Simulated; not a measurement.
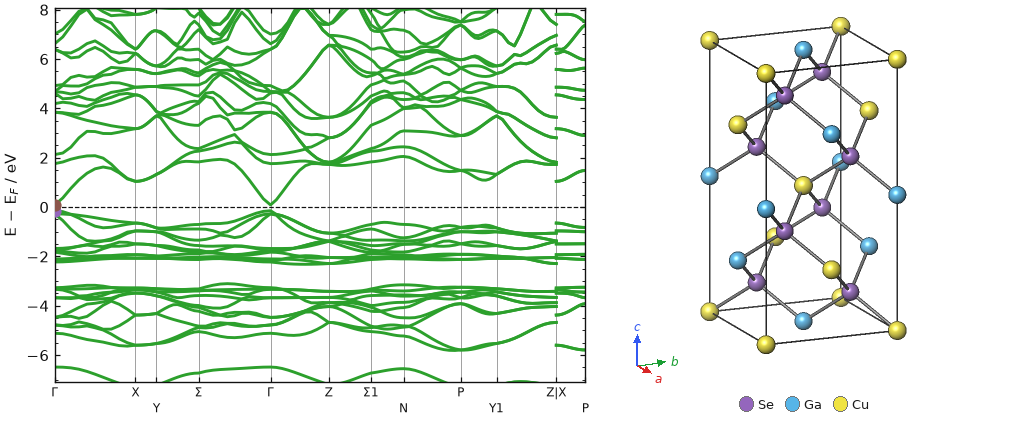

Band structure of chalcopyrite-type GaCuSe2, space group I-42d (No. 122), 8 atoms in the primitive cell (a = 5.619 Å, c = 11.026 Å (tetragonal axes)), beside the structure. PBE, built-in PAW, no spin polarisation, no spin-orbit coupling, 7×7×7 k mesh, 420 eV cutoff. Energies are counted from the Fermi level.

A semiconductor. The gap along this path is 0.23 eV and direct: both edges lie at Γ. The top valence level at Γ is a single band, not degenerate (spin aside). The next level lies only 0.13 eV lower. The top valence band spans 0.9 eV and the lowest conduction band 2.0 eV. The direct gaps are 2.54 eV at Σ1, 2.79 eV at Z and 2.17 eV at Y1.

Spin-orbit coupling is left out, which matters for Se. LDA, GGA and most meta-GGA functionals understate gaps. In reduced coordinates of the cell that was run, X is (0, 0, 0.5), Y is (−0.13, 0.13, 0.5), Σ is (−0.315, 0.315, 0.315), Z is (0.5, 0.5, −0.5), Σ1 is (0.315, 0.685, −0.315), N is (0, 0.5, 0), P is (0.25, 0.25, 0.25) and Y1 is (0.5, 0.5, −0.13).

Time and hardware: the PBE band structure behind this (8 atoms in its input) took 55 s on 4 threads of Arm Neoverse V1, with a peak memory of 1.2 GiB. The host was shared with other jobs. The program was a development build.
